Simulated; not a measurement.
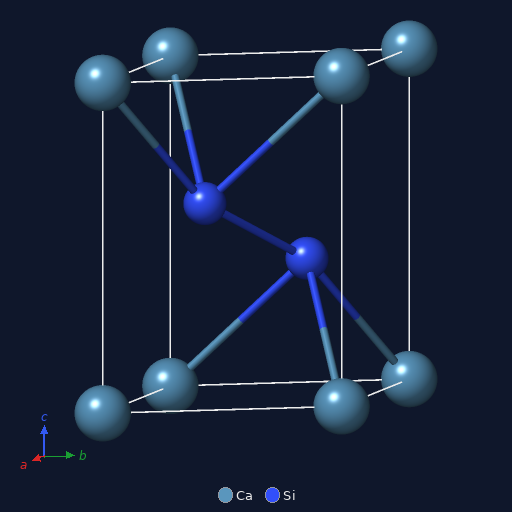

System: CaSi₂, space group P-3m1 (No. 164). The picture shows the conventional cell.

Structure:
```
CELL_PARAMETERS angstrom
3.85000 0.00000 0.00000
-1.92500 3.33420 0.00000
0.00000 0.00000 5.20000
ATOMIC_POSITIONS crystal
Ca 0.00000 0.00000 0.00000
Si 0.66667 0.33333 0.60000
Si 0.33333 0.66667 0.40000
```

Computed with an electronic-structure code: all-electron LAPW DFT, collinear spins; energies at scaled volumes of the given cell, shape and fractions fixed, counted from the fit's minimum, third-order Birch-Murnaghan fit. Level: PBE-LYP, collinear spin.

```json
{"setting": "k mesh", "value": "8×8×5"}
{"setting": "occupations", "value": "Gaussian"}
{"setting": "smearing width", "value": "0.01 eV"}
{"setting": "potentials", "value": "all electron LAPW, scalar relativistic"}
{"setting": "program settings", "value": "basis error eV/atom 0.001"}
```

What does the calculation give for the energy and pressure against volume? The volume takes the values 20.92, 21.36, 21.81, 22.25, 22.70, 23.14, 23.59 Å³/atom.

A third-order Birch–Murnaghan fit gives V0 = 22.70 Å³/atom, B0 = 56.8 GPa and B′ = 4.2. The energy is 28.62 meV/atom at volume 20.92 Å³/atom and 5.75 meV/atom at 23.59 Å³/atom; the lowest computed point is at volume 22.70 Å³/atom (−0.01 meV/atom), in a single well. The pressure falls from 5.54 GPa at volume 20.92 Å³/atom to −1.98 GPa at 23.59 Å³/atom, and changes sign near 22.70 Å³/atom.

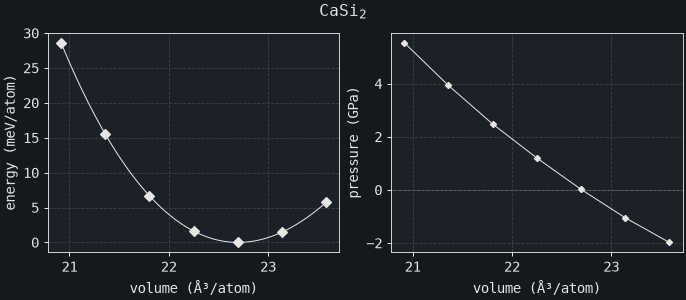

Caveats: the program warns: seeded moment not kept; shape and atomic fractions are frozen while scaling, which makes layered, chain and framework solids too stiff.

The PBE-LYP equation of state behind this (3 atoms in its input) took 3.2 min on 2 threads of Intel Xeon at 2.7 GHz. The host was shared, and the program was a development build.
